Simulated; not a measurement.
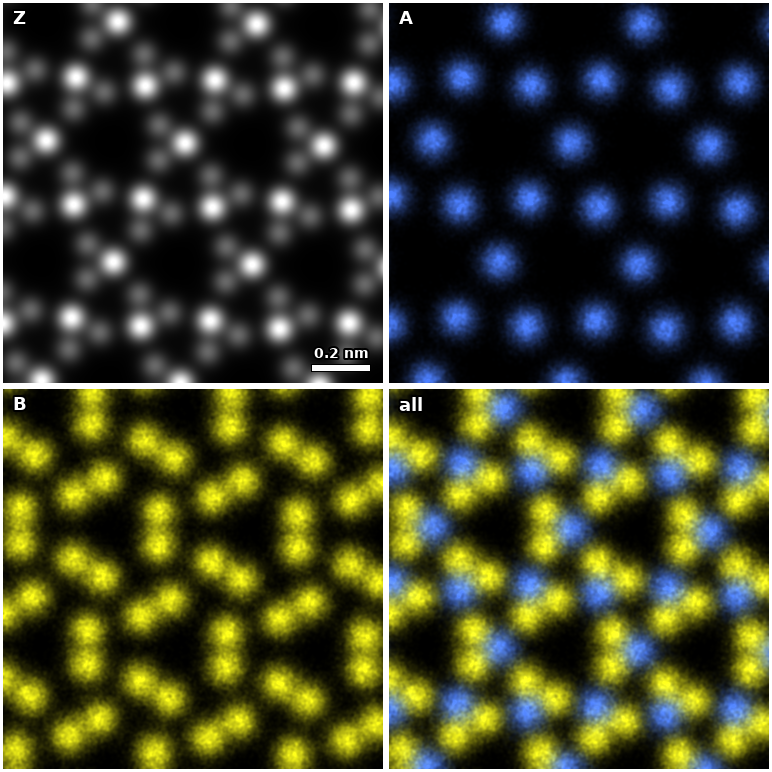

SiO$_{2}$ (P3_221, No. 154) along [001]. Panel Z: Simulation: incoherent imaging, intensity Z^1.7 per atom, probe width 0.78 Å, thin sample. The probe carries 15 % of its weight in a tail 2.5 times as wide. The other panels are simulated element maps (the number of atoms of one element along the beam, blurred by 1.0 Å, with counting noise; each on its own scale, no channelling); the last overlays them. Structure: the end point of a relaxation with DFT PBEsol, scalar-relativistic, plane waves, PAW.

```yaml
crystal:
  lattice:
    - [4.94832, 0.00000, 0.00000]
    - [-2.47416, 4.28537, 0.00000]
    - [0.00000, 0.00000, 5.44110]
  atoms:
    - { symbol: Si, position: [0.47037, 0.00000, 0.66667] }
    - { symbol: Si, position: [0.00000, 0.47037, 0.33333] }
    - { symbol: Si, position: [0.52963, 0.52963, 0.00000] }
    - { symbol: O, position: [0.26689, 0.41253, 0.21443] }
    - { symbol: O, position: [0.58747, 0.85436, 0.88109] }
    - { symbol: O, position: [0.14564, 0.73311, 0.54776] }
    - { symbol: O, position: [0.41253, 0.26689, 0.78557] }
    - { symbol: O, position: [0.85436, 0.58747, 0.11891] }
    - { symbol: O, position: [0.73311, 0.14564, 0.45224] }
```

### Which element does each lettered map show?

A: Si, B: O. The projected cell (4.95 × 4.95 Å, 120°) holds 9 columns: 6 of O and 3 of Si. No column is shared by two of the mapped elements.

Cost: the PBEsol cell relaxation behind this (9 atoms in its input) took 41 s of wall time on 2 threads of Arm Neoverse V1, with a peak memory of 0.38 GiB. The command was `dft run input.yaml --threads 2 --pin off --max-ram 5120MiB --backend cpu --events-out ev --progress --plain --runs-dir out`. The host was shared, and the program was a development build.
